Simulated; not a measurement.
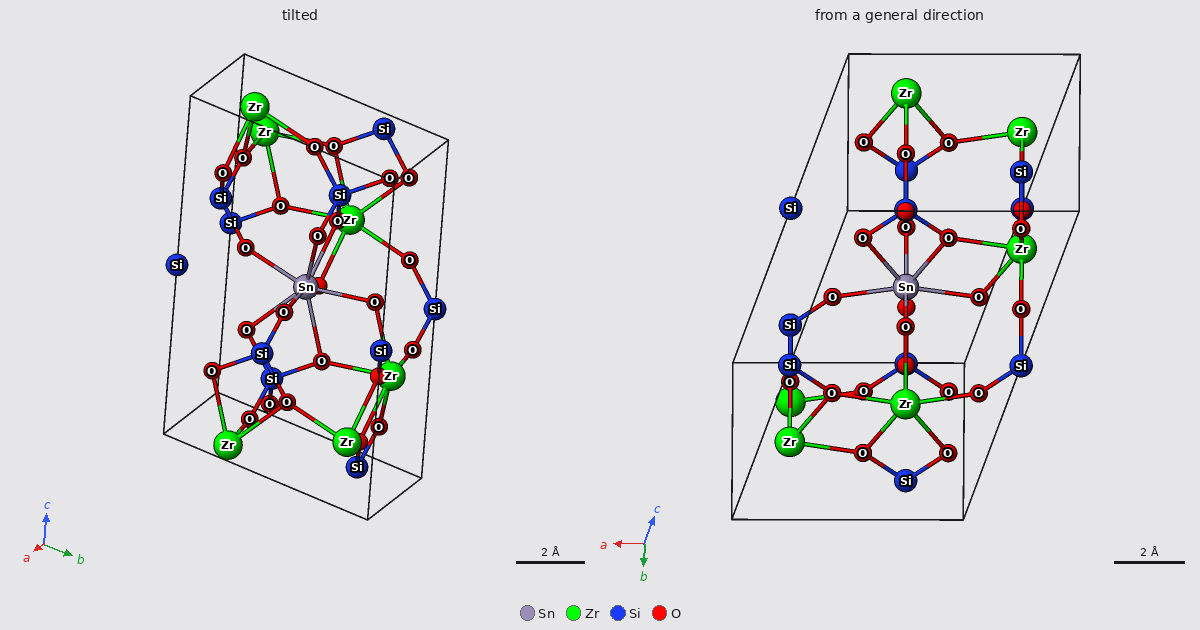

This ball-and-stick model is shown slightly off an axis and from a general direction. The supercell is drawn as a box. The host is ZrSiO$_{4}$, in a cell of 36 sites, and the cell is neutral.

Question: Which defect is modelled here, and what are its neighbours?

Answer: Tin on a zirconium site (a substitutional impurity). It is bonded to eight O at about 2.2 to 2.3 Å. Some metal-metal contacts may not be counted.

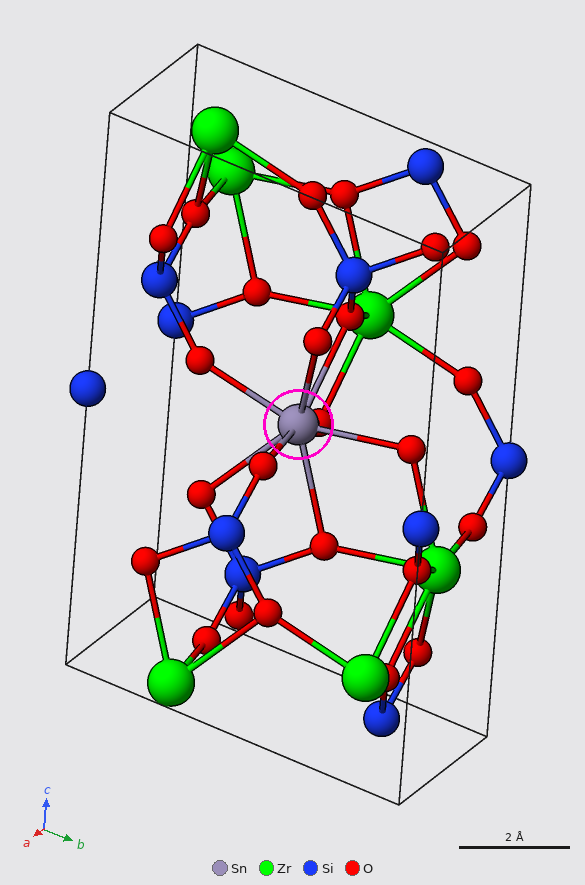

The same cell with a ring at the defect's site.

The atoms were relaxed in the host's cell with DFT PBE, scalar-relativistic, plane waves, PAW.

The PBE relaxation behind this (36 atoms in its input) needed 14 s on 8 threads of Arm Neoverse V1, with a peak memory of 1.5 GiB. The machine was shared, and the program was a development build.
